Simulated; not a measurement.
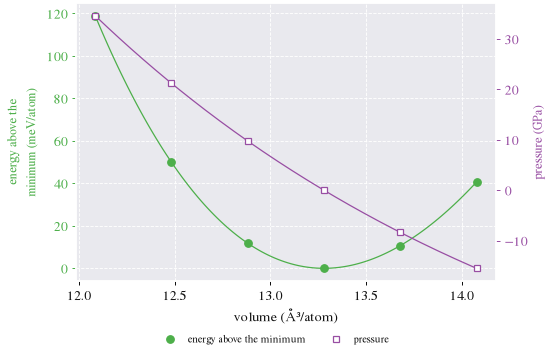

Figure. Energy above the minimum and pressure against volume for Ta₂N, space group P-31m (No. 162).

A third-order Birch–Murnaghan fit gives V0 = 13.28 Å³/atom, B0 = 301 GPa and B′ = 4.2. The energy above the minimum is 118.9 meV/atom at volume 12.086 Å³/atom and 40.6 meV/atom at 14.078 Å³/atom; the lowest computed point is at volume 13.281 Å³/atom (0.0 meV/atom). The pressure falls from 34.61 GPa at volume 12.086 Å³/atom to −15.49 GPa at 14.078 Å³/atom, and changes sign near 13.28 Å³/atom. The solid is metallic at every point.

Computed with an electronic-structure code: third-order Birch-Murnaghan fit to density functional energies at scaled volumes of the given relaxed cell, shape and atoms relaxed at each volume (as far as symmetry leaves them free); energies count from the fitted minimum; plane waves with PAW datasets, Γ-centred k mesh. Level: r2SCAN, no spin polarisation.

- wave cutoff: 500 eV
- k mesh: 12×12×8
- occupations: Gaussian
- smearing width: 0.1 eV

Structure:
```cif
data_structure
_symmetry_space_group_name_H-M 'P 1'
_symmetry_Int_Tables_number 1
_cell_length_a 5.2909
_cell_length_b 5.2909
_cell_length_c 4.9303
_cell_angle_alpha 90.000
_cell_angle_beta 90.000
_cell_angle_gamma 120.000
_cell_volume 119.53
loop_
_atom_site_label
_atom_site_type_symbol
_atom_site_fract_x
_atom_site_fract_y
_atom_site_fract_z
_atom_site_occupancy
Ta1 Ta 0.66675 0.66675 0.75334 1
Ta2 Ta 0.00000 0.33325 0.75334 1
Ta3 Ta 0.33325 0.00000 0.75334 1
Ta4 Ta 0.33325 0.33325 0.24666 1
Ta5 Ta 0.00000 0.66675 0.24666 1
Ta6 Ta 0.66675 0.00000 0.24666 1
N1 N 0.66667 0.33333 0.50000 1
N2 N 0.33333 0.66667 0.50000 1
N3 N 0.00000 0.00000 0.00000 1
```

Caveats: no spin polarisation, a magnetic state may lie lower.

One of the inputs:
```
crystal:
  lattice:
    - [5.2965720514, 0.0, 0.0]
    - [-2.6482860257, 4.5869659495, 0.0]
    - [0.0, 0.0, 4.9391825701]
  atoms:
    - { symbol: Ta, position: [0.66636167, 0.66636167, 0.75361826] }
    - { symbol: Ta, position: [0.0, 0.33363833, 0.75361826] }
    - { symbol: Ta, position: [0.33363833, 0.0, 0.75361826] }
    - { symbol: Ta, position: [0.33363833, 0.33363833, 0.24638174] }
    - { symbol: Ta, position: [0.0, 0.66636167, 0.24638174] }
    - { symbol: Ta, position: [0.66636167, 0.0, 0.24638174] }
    - { symbol: "N", position: [0.66666667, 0.33333333, 0.5] }
    - { symbol: "N", position: [0.33333333, 0.66666667, 0.5] }
    - { symbol: "N", position: [0.0, 0.0, 0.0] }
basis:
  ecutwfc: 500
kpoints:
  mp_grid: { grid: [12, 12, 8] }
hamiltonian:
  xc: r2scan
scf:
  occupations: { method: gaussian, width: 0.1 }
output:
  forces: true
  stress: true
  eigenvalues: true
  write_density: true
  write_potential: true
  elf: true
  volumetric_format: npy
relax:
  adjacent_minimum: "off"
  f_tol: 0.005
  max_steps: 80
  cell: { stress_tol: 0.05 }
```

Command:
```bash
dft run input.yaml --threads 2 --pin off --max-ram 5120MiB --backend cpu --events-out ev --progress --plain --runs-dir out
```

Wall times with 9 atoms in the input, where recorded: r2SCAN fixed-volume relaxation (5 runs), 2.9 to 3.4 min each on 2 threads of Arm Neoverse V2; r2SCAN cell relaxation, 11 min on 2 threads of Intel Xeon at 2.5 GHz (Skylake/Cascade Lake). The times give a sense of scale, and aren't a controlled comparison. The hosts were shared with other jobs. The program was a development build.
